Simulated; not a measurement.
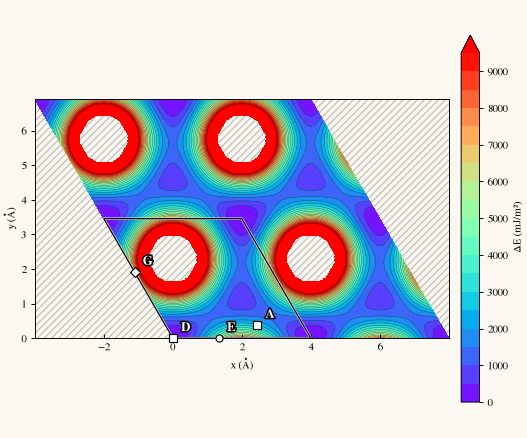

TiSb (P6_3/mmc, No. 194; 8 atoms in the cell). Gamma surface: rigid slide across a plane, one fault a cell; the plane is (0 0 1) of the conventional cell, and the faces at the cut hold Ti and Sb. Places are given modulo a cell vector. The map is drawn in real space over the plane of the slide. Nothing is relaxed (rigid halves, spacing across the cut fixed). The grid has 9 × 9 points; 17 points were computed and 57 follow by symmetry. At 7 points there is no value (left out of the scan, as a rule where atoms come close). All energies are given in mJ/m² relative to the lowest grid point. Level of theory: DFT PBEsol, scalar-relativistic, plane waves, PAW. Settings: cutoff 520 eV, k-mesh 11×11×3 in the order of the run's cell vectors, gaussian smearing 0.15 eV, no spin polarisation.

Drawn: filled contours, the outline of one cell of the 2 × 2 shown, one colour for all values above the top of the scale, hatched blanks where no value was computed, lettered points. Between grid points the surface is interpolated.

Is D the lowest point of the computed grid?

Yes. D, at (0/9, 0/9) of the cell vectors, has the lowest energy of the grid.

What kind of point is each of D, E, G: minimum, saddle, maximum or slope?

D: minimum; E: on a slope; G: on a slope. (In these two coordinates alone; a stationary point may lie a little off the grid point.)

Time and hardware: the run behind this (8 atoms in its input) needed 17 min (wall time) on 4 threads of Arm Neoverse V1. Command: `dft run input.yaml --threads 4 --pin off --max-ram 8192MiB --backend cpu --events-out ev --progress --plain --runs-dir out`. The host was shared with other jobs. The program was a development build.
